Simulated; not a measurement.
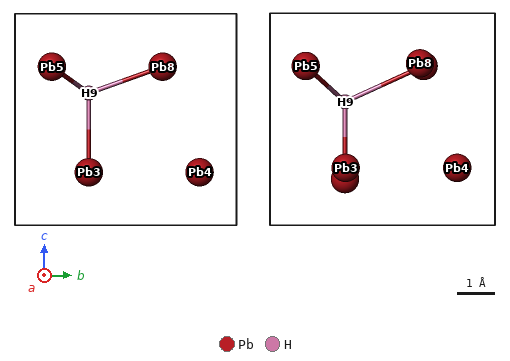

Two geometries of a crystal of HPb8 (set up in P3m1) (coarse preliminary run), drawn at one scale. One is the start of a relaxation, the other its converged end. Style: ball-and-stick. Shown: the cell of the calculation, along the a axis.

Theory: DFT PBE, scalar-relativistic, plane waves, PAW. (plane-wave cutoff 420 eV; k-point mesh 3 × 3 × 4; occupations gaussian; smearing width 0.1 eV; no spin polarisation; cell and atoms relaxed; force threshold 0.0325 eV/Å; at most 70 steps)

Q: Which of the two is the end point?

A: The right one is the relaxed one. Case: 1 H put on empty site 2 of 4 host cells, relaxed. The energy falls by 22.5 meV per atom in 6 accepted moves (7 points after the start). Largest force component: 0.54 eV/Å at the start, 0.01 eV/Å at the end. Pressure: 1.78 GPa at the start and 0.00 GPa at the end. The SCF was repeated once at an unchanged geometry on a basis and grid sized afresh for the cell, which shifted the energy by 0.2 meV per atom at most. The atom that moves furthest relative to the cell is the H atom (0.25 Å along −c). By element the largest moves are H 0.25 Å, Pb 0.19 Å. The drawn cell changes as follows: a = b 7.084 → 7.198 Å (+1.6 %), c 5.849 → 5.867 Å (+0.3 %); the volume changes by +3.5 %. Some distances before and after: H–Pb 2.172 → 2.392 Å, H–Pb 2.193 → 2.139 Å. The space group stays P3m1 (No. 156).

Limits of the set-up: without a dispersion correction the spacing of layers or molecules that only dispersion holds together is unreliable.

Cost: the PBE cell relaxation behind this (9 atoms in its input) took 38 s (wall time) on 2 threads of Intel Xeon Platinum 8581C (Emerald Rapids), with a peak memory of 0.66 GiB. Launch command: `dft run input.yaml --threads 2 --pin off --max-ram 5120MiB --backend cpu --events-out ev --progress --plain --runs-dir out`. The machine was shared, and the program was a development build.
